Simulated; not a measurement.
Cell and atoms:

Space group C2/m (No. 12). a = 9.368 Å, b = 3.396 Å, c = 7.799 Å, α = 90.00°, β = 119.42°, γ = 90.00°
| atom | site | symmetry | x | y | z |
| --- | --- | --- | --- | --- | --- |
| Nb | 4i | m | 0.6574 | 0.5000 | 0.1965 |
| As | 4i | m | 0.9059 | 0.5000 | 0.1084 |
| As | 4i | m | 0.8600 | 0.0000 | 0.4720 |

What would you see if this were drawn?

Answer. Chemical formula NbAs$_{2}$. It is base-centred monoclinic, space group C2/m (No. 12). With Z = 4, the cell contains 4 Nb, 8 As. About every Nb there are eight As at 2.66 to 2.74 Å. As takes two kinds of site: 4i with five Nb at 2.70 to 2.74 Å; 4i with three Nb and one As (2.66 to 2.67 Å to Nb, 2.44 Å to As). Some metal-metal contacts may not be counted. The bonds build a three-dimensional framework.

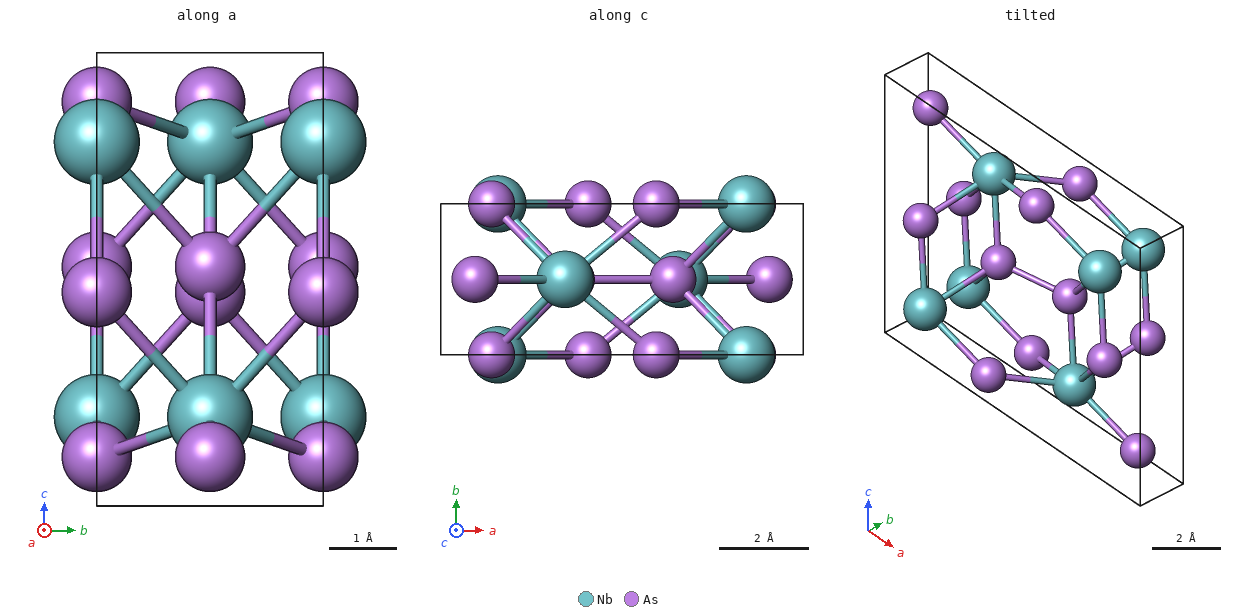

Structure drawing (ball-and-stick), viewed along the a axis, along the c axis and slightly off an axis. Lines trace the edges of the conventional unit cell. Colours: niobium teal, arsenic purple.

Provenance: a measured structure from the Crystallography Open Database. Earlier steps of the study may have refined or changed the cell and positions. A calculation with the program used it as input.

The PBE single point behind this (6 atoms in its input) needed 17 s of wall time on one thread of Arm Neoverse V1, with a peak memory of 0.49 GiB. The command was `dft run input.yaml --threads 1 --pin off --max-ram 2560MiB --backend cpu --events-out ev --progress --plain --runs-dir out`. The host was shared with other jobs. The program was a development build.
